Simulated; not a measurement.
# Run report: Al16HCN16F3, single-point calculation (part 2 of 2)

Continued. System: Al16HCN16F3 (slab, 37 atoms in the cell). Method: DFT PBE+D3(BJ), scalar-relativistic, plane waves, PAW, no spin polarisation; cutoff 420 eV, 3×3×1 k-mesh, Gaussian smearing of 0.05 eV. The structure derives from an entry of the Crystallography Open Database. It belongs to a series of runs on one base structure; here: the whole at its places in the relaxed adsorbed structure.

**Output, continued**
```
--- Forces (eV/Å), atoms counted from 1 ---
  atom   1  N     -0.00011803    -0.03399992     2.06178342
  atom   2  N     -0.03316961     0.02139127     2.07383538
  atom   3  N      0.00013151    -0.00348379     2.09406748
  atom   4  N      0.03316671     0.02145848     2.07365316
  atom   5  Al     0.00837965     0.01299103    -2.90797298
  atom   6  Al     0.00016484    -0.00449778    -2.71718254
  atom   7  Al    -0.00837990     0.01277339    -2.90851962
  atom   8  Al    -0.00012658    -0.02078750    -2.92540652
  atom   9  N      0.02595052     0.07275203     2.41911988
  atom  10  N      0.00107316    -0.04516736     1.92562879
  atom  11  N     -0.02611883     0.07139501     2.42102425
  atom  12  N     -0.00084668    -0.10728445     2.47705203
  atom  13  Al     0.00051707     0.38104031    -1.44783057
  atom  14  Al     0.34253315    -0.13191779    -1.60421510
  atom  15  Al    -0.00094338    -0.11252111    -1.43559515
  atom  16  Al    -0.34232897    -0.13354990    -1.59963287
  atom  17  N     -0.00004194     0.00010289     0.00126091
  atom  18  N      0.00026193     0.00003217    -0.00034237
  atom  19  N      0.00007474    -0.00003719     0.00032702
  atom  20  N     -0.00031248     0.00012232    -0.00087727
  atom  21  Al     0.00016459    -0.00044013    -0.00042357
  atom  22  Al     0.00024354     0.00099335    -0.00029161
  atom  23  Al    -0.00008971    -0.00077474     0.00057311
  atom  24  Al    -0.00004229     0.00047462     0.00090106
  atom  25  N     -0.00026723    -0.00039113     0.00126626
  atom  26  N     -0.00116682    -0.00123264     0.00016704
  atom  27  N     -0.00006034     0.00068413    -0.00049871
  atom  28  N      0.00097584    -0.00083002    -0.00118815
  atom  29  Al    -0.00000197     0.00086190    -0.00039874
  atom  30  Al    -0.00041341    -0.00029079    -0.00173940
  atom  31  Al     0.00035007    -0.00015544    -0.00021769
  atom  32  Al     0.00066087    -0.00003643     0.00054796
  atom  33  F      0.02928854    -0.00276399    -0.01174158
  atom  34  C     -0.00330699     0.01093041     0.01572964
  atom  35  F     -0.02248016    -0.00641295    -0.01987916
  atom  36  F     -0.00296866    -0.00386006     0.01372803
  atom  37  H     -0.00074991     0.00242983     0.00330058
  max |Σ_I F_I| component: 1.24e-5 eV/Å
--- Band table (eV; the first three rows and the last of 5) ---
  k-point 0: bands = ["-30.2031", "-28.1262", "-28.0427", "-17.4589", "-16.3270", "-15.7323", "-15.6532", "-15.6297", "-15.2222", "-15.2030", "-15.1757", "-15.0731", "-14.9956", "-13.8463", "-13.8267", "-13.6703", "-12.4780", "-12.0711", "-11.7736", "-11.6964", "-11.2685", "-11.2680", "-11.2634", "-8.7242", "-8.5621", "-8.3901", "-8.2415", "-8.0700", "-7.9250", "-7.6949", "-7.5470", "-7.5248", "-7.3941", "-7.2848", "-7.0493", "-6.6420", "-6.2185", "-6.1189", "-6.1100", "-5.4187", "-5.1669", "-5.1417", "-4.9124", "-4.5117", "-4.4855", "-4.3498", "-4.0685", "-4.0206", "-4.0012", "-3.9231", "-3.9094", "-3.8891", "-3.6746", "-3.6245", "-3.5961", "-3.4013", "-3.3491", "-3.3100", "-3.0267", "-2.9998", "-2.3671", "-2.3465", "-2.3329", "-2.2774", "-2.2443", "-2.1771", "-1.4743", "-1.4735", "-0.5054", "0.0510", "0.0685", "0.0735", "0.0739", "0.5406", "0.5443", "0.5522", "0.8483", "0.8483", "1.1201", "1.8759", "2.2210", "2.6360", "2.7830", "3.1218", "3.1568", "3.2113", "3.6032", "3.6627", "3.7405", "4.0989", "4.2589", "4.2745", "4.3663", "4.6005", "5.0876", "5.1562", "5.2799", "5.4433", "5.7307", "5.8506", "6.0154", "6.0713", "6.1862", "6.5490", "6.7926", "7.0750", "7.1564", "7.2280", "7.2639", "7.4518", "7.5076", "7.5875", "7.7299", "7.8079"]
  k-point 1: bands = ["-30.2031", "-28.1263", "-28.0427", "-17.1509", "-16.2669", "-16.0413", "-15.7711", "-15.6768", "-15.4506", "-15.1997", "-15.1740", "-14.9963", "-14.8136", "-14.1822", "-13.8358", "-13.7304", "-12.2145", "-12.0672", "-11.7772", "-11.6965", "-11.6133", "-11.2746", "-11.2703", "-8.7078", "-8.5255", "-8.2112", "-7.7991", "-7.5798", "-7.4943", "-7.4029", "-7.2066", "-7.1060", "-7.0288", "-6.9844", "-6.7463", "-6.6109", "-6.2275", "-5.8943", "-5.8419", "-5.5066", "-5.3797", "-5.3775", "-5.0132", "-4.9737", "-4.9663", "-4.6301", "-4.6266", "-4.4239", "-4.3214", "-4.1318", "-3.9472", "-3.8099", "-3.7803", "-3.6745", "-3.5920", "-3.5774", "-3.4570", "-3.2976", "-3.2002", "-3.1773", "-3.1203", "-3.0355", "-2.5896", "-2.1582", "-2.0222", "-2.0176", "-1.8726", "-1.7125", "-0.6817", "-0.6776", "-0.3703", "-0.1849", "0.2492", "0.2663", "0.4970", "0.6358", "0.6929", "0.6952", "1.3419", "1.8469", "2.3847", "3.2223", "3.4875", "3.6431", "3.7733", "3.8251", "4.1098", "4.3719", "4.4062", "4.5286", "4.6150", "4.9185", "4.9442", "4.9772", "5.1863", "5.3790", "5.4906", "5.8121", "5.9265", "6.0958", "6.1693", "6.2928", "6.4731", "6.5954", "6.7129", "6.8095", "6.9445", "7.0062", "7.1458", "7.1682", "7.2256", "7.4099", "7.4352", "7.5007"]
  k-point 2: bands = ["-30.2027", "-28.1271", "-28.0425", "-17.1387", "-16.3104", "-16.0658", "-15.7115", "-15.6507", "-15.4614", "-15.2191", "-15.1622", "-15.0045", "-14.8103", "-14.1789", "-13.8506", "-13.7195", "-12.2145", "-12.0648", "-11.7676", "-11.7032", "-11.6133", "-11.2742", "-11.2706", "-8.7146", "-8.5064", "-8.1818", "-7.8841", "-7.5735", "-7.5129", "-7.3575", "-7.1752", "-7.1501", "-7.0835", "-6.9559", "-6.7540", "-6.6256", "-6.1963", "-5.8885", "-5.8242", "-5.5634", "-5.3673", "-5.3352", "-5.0452", "-5.0277", "-4.9365", "-4.6579", "-4.5986", "-4.4944", "-4.1998", "-4.1034", "-3.9586", "-3.8272", "-3.7461", "-3.6666", "-3.6030", "-3.5657", "-3.4648", "-3.2972", "-3.2120", "-3.1842", "-3.1143", "-3.0704", "-2.5882", "-2.1593", "-2.0417", "-2.0009", "-1.8729", "-1.7117", "-0.6818", "-0.6780", "-0.3689", "-0.0919", "0.2492", "0.2663", "0.4913", "0.6359", "0.6934", "0.6949", "0.8113", "2.2646", "2.6203", "3.2286", "3.4525", "3.6919", "3.7731", "3.8980", "4.0459", "4.2460", "4.4978", "4.5718", "4.7231", "4.7940", "4.8772", "5.0615", "5.1762", "5.4755", "5.6025", "5.7825", "5.9579", "6.0724", "6.1599", "6.2778", "6.4246", "6.5347", "6.6883", "6.8143", "6.8864", "6.9298", "7.0722", "7.1600", "7.2404", "7.3172", "7.4249", "7.4932"]
  k-point 4: bands = ["-30.2028", "-28.1271", "-28.0425", "-17.1383", "-16.3120", "-16.0652", "-15.7096", "-15.6510", "-15.4613", "-15.2221", "-15.1614", "-15.0035", "-14.8103", "-14.1791", "-13.8502", "-13.7197", "-12.2145", "-12.0652", "-11.7677", "-11.7027", "-11.6133", "-11.2742", "-11.2706", "-8.7181", "-8.5094", "-8.1781", "-7.8798", "-7.5793", "-7.5131", "-7.3567", "-7.1797", "-7.1518", "-7.0817", "-6.9509", "-6.7527", "-6.6190", "-6.1971", "-5.8887", "-5.8244", "-5.5627", "-5.3671", "-5.3356", "-5.0457", "-5.0275", "-4.9352", "-4.6566", "-4.6014", "-4.4930", "-4.1983", "-4.1033", "-3.9581", "-3.8281", "-3.7467", "-3.6678", "-3.6041", "-3.5670", "-3.4641", "-3.2967", "-3.2125", "-3.1844", "-3.1139", "-3.0703", "-2.5880", "-2.1592", "-2.0417", "-2.0009", "-1.8728", "-1.7118", "-0.6817", "-0.6781", "-0.3690", "-0.0996", "0.2492", "0.2659", "0.4915", "0.6359", "0.6934", "0.6949", "0.8172", "2.2969", "2.6009", "3.2110", "3.4534", "3.6947", "3.7519", "3.8738", "4.0652", "4.2355", "4.4815", "4.5804", "4.7114", "4.7983", "4.8926", "5.0720", "5.1898", "5.4325", "5.6341", "5.7507", "5.9911", "6.1030", "6.2182", "6.2632", "6.4637", "6.5616", "6.6680", "6.8054", "6.8731", "6.9296", "7.0777", "7.1338", "7.2512", "7.3115", "7.4343", "7.5047"]
```

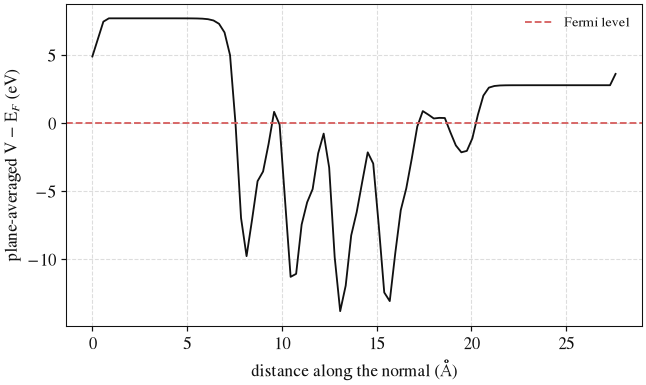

**Figure 1.** Plane average of the electrostatic potential energy of an electron across the cell, from the Fermi level. The vacuum level lies 2.80 eV above the Fermi level on the upper side and 7.71 eV on the lower.

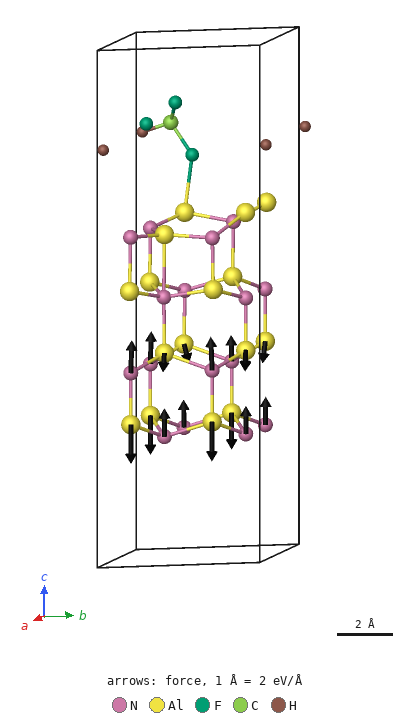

**Figure 2.** Forces on the atoms as black arrows (ball-and-stick view of the cell of the calculation, with the vacuum cut short, seen slightly off an axis); the smallest are left out. The largest act on Al8 (2.93 eV/Å); Al5, Al7 (2.91 eV/Å); Al6 (2.72 eV/Å); N12 (2.48 eV/Å), among others. Atoms are counted from 1 in the order of the input and aren't labelled in the picture. The geometry is not a stationary point of this energy.

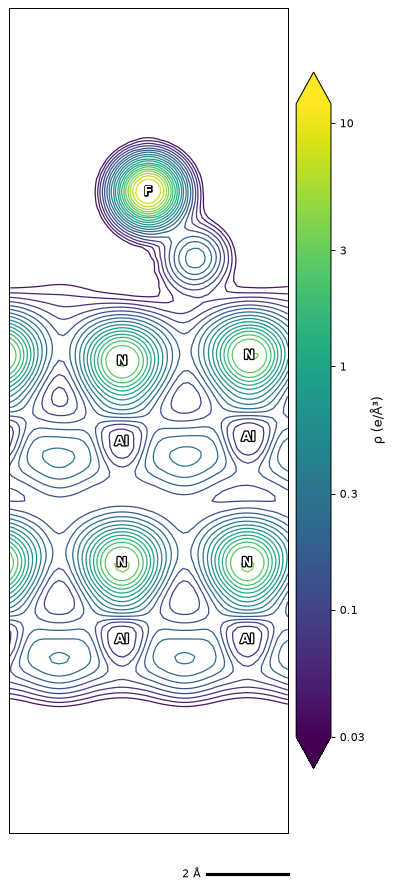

**Figure 3.** Valence pseudo-density on the (11̄0) plane of the calculation cell, a cut from vacuum to vacuum. Al–N (1.90 Å): the density is about 0.64 e/Å³ at the midpoint. The density dies away to nearly zero in the vacuum. The fields are those of the smooth PAW valence density.

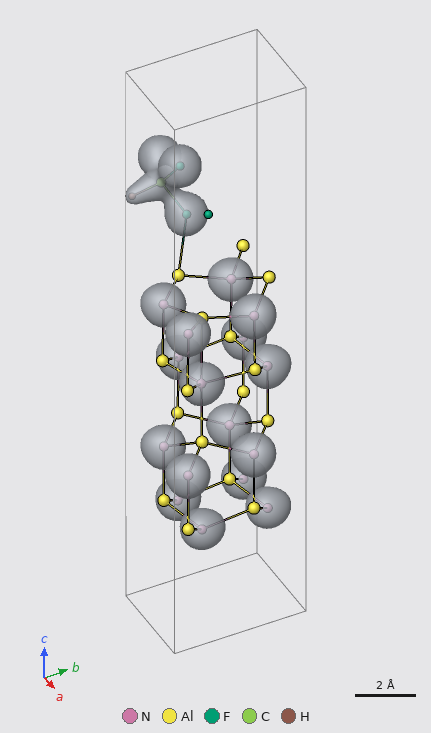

**Figure 4.** Isosurface of the valence charge density (pseudo) at 1 e/Å³ (grey), seen at an oblique angle. Sticks mark near contacts. At this value the density breaks into separate islands; it holds about 50 % of the electrons treated as valence. It is pinched off along the Al–N (1.80 Å) and Al–F (2.15 Å) contacts. On the grid the lowest density along these lines, outside the cores, is 2 e/Å³ (C–H, 1.11 Å), 2.3 e/Å³ (C–F, 1.33 Å), 0.65 e/Å³ (Al–N, 1.80 Å) and 0.17 e/Å³ (Al–F, 2.15 Å).

Cost: a run of the PBE+D3(BJ) single point behind this (37 atoms in its input) took 35 s on 4 threads of Arm Neoverse V1, with a peak memory of 2.2 GiB. The command was `dft run input.yaml --threads 4 --pin off --max-ram 10240MiB --backend cpu --events-out ev --progress --plain --runs-dir out`. The host was shared with other jobs. The program was a development build.
